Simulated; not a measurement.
System TlNi₂S₂ (space group I4/mmm, No. 139); source of the atomic positions: coordinates from a relaxation with DFT PBE+D3(BJ), scalar-relativistic, plane waves, PAW.

```
Tl Ni S
1.0
     3.75484    0.00000    0.00000
     0.00000    3.75484    0.00000
     0.00000    0.00000   12.52660
Tl Ni S
2 4 4
Direct
  0.00000 0.00000 0.00000
  0.50000 0.50000 0.50000
  0.00000 0.50000 0.25000
  0.50000 0.00000 0.25000
  0.50000 0.00000 0.75000
  0.00000 0.50000 0.75000
  0.00000 0.00000 0.34677
  0.50000 0.50000 0.15323
  0.50000 0.50000 0.84677
  0.00000 0.00000 0.65323
```

Bonds are taken as Ni–S below 2.5 Å; Tl is left out of the net, as the electropositive filling of the structure. Atoms with one bond or none are removed and atoms with two bonds are replaced by edges, until no such atom is left.

What net does this leave?

The result is a uninodal 4-connected, two-periodic (layers) net: Ni and S are 4-connected nodes. It is the sql net, known from the square lattice. The layers lie parallel to (001).

```tsv
node	links	point symbol	coordination sequence
Ni and S	4	4⁴·6²	4 8 12 16 20 24 28 32 36 40
```

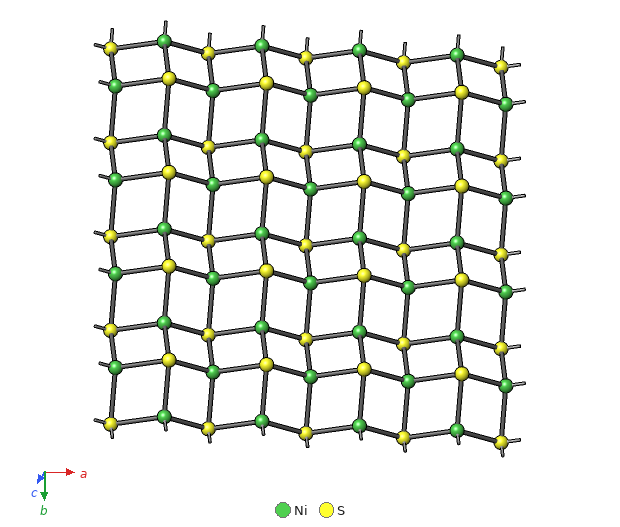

Nodes are coloured by element. One layer is drawn. Short stubs are edges that leave the cut-out.

Timing: the PBE+D3(BJ) cell relaxation behind this (5 atoms in its input) took 2.9 min (wall time) on one thread of Arm Neoverse V1. Launch command: `dft run input.yaml --threads 1 --pin off --max-ram 2560MiB --backend cpu --events-out ev --progress --plain --runs-dir out`. The host was shared with other jobs. The program was a development build.
